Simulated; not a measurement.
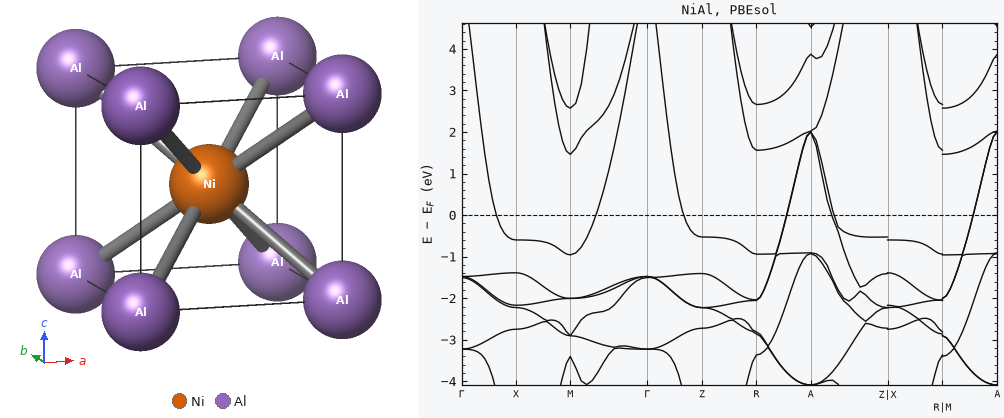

Band structure, beside the structure. Energies are counted from the Fermi level.

System: NiAl, space group P4/mmm, 2 atoms in the cell.

```cif
data_structure
_symmetry_space_group_name_H-M 'P 1'
_symmetry_Int_Tables_number 1
_cell_length_a 2.8810
_cell_length_b 2.8810
_cell_length_c 2.8522
_cell_angle_alpha 90.000
_cell_angle_beta 90.000
_cell_angle_gamma 90.000
_cell_volume 23.67
loop_
_atom_site_label
_atom_site_type_symbol
_atom_site_fract_x
_atom_site_fract_y
_atom_site_fract_z
_atom_site_occupancy
Ni1 Ni 0.50000 0.50000 0.50000 1
Al1 Al 0.00000 0.00000 0.00000 1
```

Method: PBEsol, built-in PAW, collinear spin, ferromagnetic start that ends with little or no moment, no spin-orbit coupling, 8×8×8 k mesh, 420 eV cutoff, Fermi-Dirac smearing of 0.05 eV.

### Is there a gap at the Fermi level?

A metal: 2 bands cross the Fermi level along this path.

### On which lines of the path do bands cross the Fermi level?

Bands cross the Fermi level on Γ–X, M–Γ, Γ–Z, R–A, A–Z and M–A, and not on X–M, Z–R and X–R.

The PAW data sets were made with another functional. The k mesh is thin for a metal, so its Fermi level is uncertain. The cell is under a strain of −1 % (uniaxial).

The PBEsol band structure behind this (2 atoms in its input) took 3.9 s on 2 threads of Arm Neoverse V2, with a peak memory of 0.31 GiB. The command was `dft run input.yaml --threads 2 --pin off --max-ram 5632MiB --backend cpu --events-out ev --progress --plain --runs-dir out`. The host was shared, so the time is rough. The program was a development build.
